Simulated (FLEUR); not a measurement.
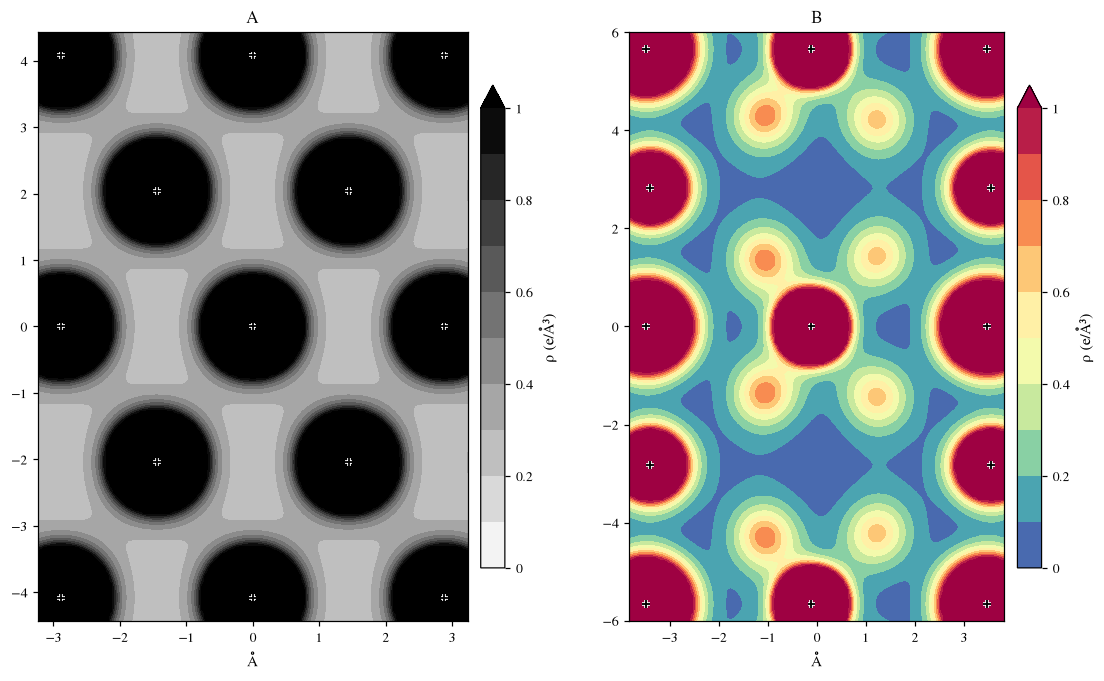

The electron density of 2 systems, each on a plane through atoms (crosses mark nuclei in the plane).

These are results of FLEUR, Kohn-Sham DFT of a periodic cell, r2SCAN, all-electron, not measurements.

System 1: BaTiO₃, the (11̄0) plane of the conventional cell. Space group R3m.

```
Ba Ti O
1.0
     5.65473    0.00000    0.00000
    -2.82737    4.89714    0.00000
     0.00000    0.00000    6.95518
Ba Ti O
3 3 9
Direct
  0.00000 0.00000 0.00000
  0.66667 0.33333 0.33333
  0.33333 0.66667 0.66667
  0.33333 0.66667 0.15117
  0.00000 0.00000 0.48450
  0.66667 0.33333 0.81783
  0.49703 0.50297 0.01157
  0.16370 0.83630 0.34490
  0.83037 0.16963 0.67823
  0.00593 0.50297 0.01157
  0.67260 0.83630 0.34490
  0.33927 0.16963 0.67823
  0.49703 0.99407 0.01157
  0.16370 0.32740 0.34490
  0.83037 0.66073 0.67823
```

System 2: Fe, the (101̄) plane of the conventional cell. Space group Im-3m; spin-polarised.

```cif
data_structure
_symmetry_space_group_name_H-M 'P 1'
_symmetry_Int_Tables_number 1
_cell_length_a 2.8860
_cell_length_b 2.8860
_cell_length_c 2.8860
_cell_angle_alpha 90.000
_cell_angle_beta 90.000
_cell_angle_gamma 90.000
_cell_volume 24.04
loop_
_atom_site_label
_atom_site_type_symbol
_atom_site_fract_x
_atom_site_fract_y
_atom_site_fract_z
_atom_site_occupancy
Fe1 Fe 0.00000 0.00000 0.00000 1
Fe2 Fe 0.50000 0.50000 0.50000 1
```

> Match each panel to its system.

Panel A is system 2, Fe: the plane holds Fe. Fe–Fe (2.50 Å): the density is about 0.32 e/Å³ at the midpoint. Panel B is system 1, BaTiO₃: the plane holds Ba, Ti and O.

Timing: of two timed runs behind this (r2SCAN band structure), the shorter took 42 s of wall time and the longer 3.5 min, on 1 to 4 threads or MPI ranks of Intel Xeon 6975P-C (Granite Rapids) or Intel Xeon Platinum 8488C (Sapphire Rapids). Launch command of the longer: `inpgen -f crystal.txt -profile fastHighL; mpirun -n 4 fleur_MPI -pe_per_kpt 1; mpirun -n 4 fleur_MPI -pe_per_kpt 1 (bands)`. The hosts were shared, so the times are rough.
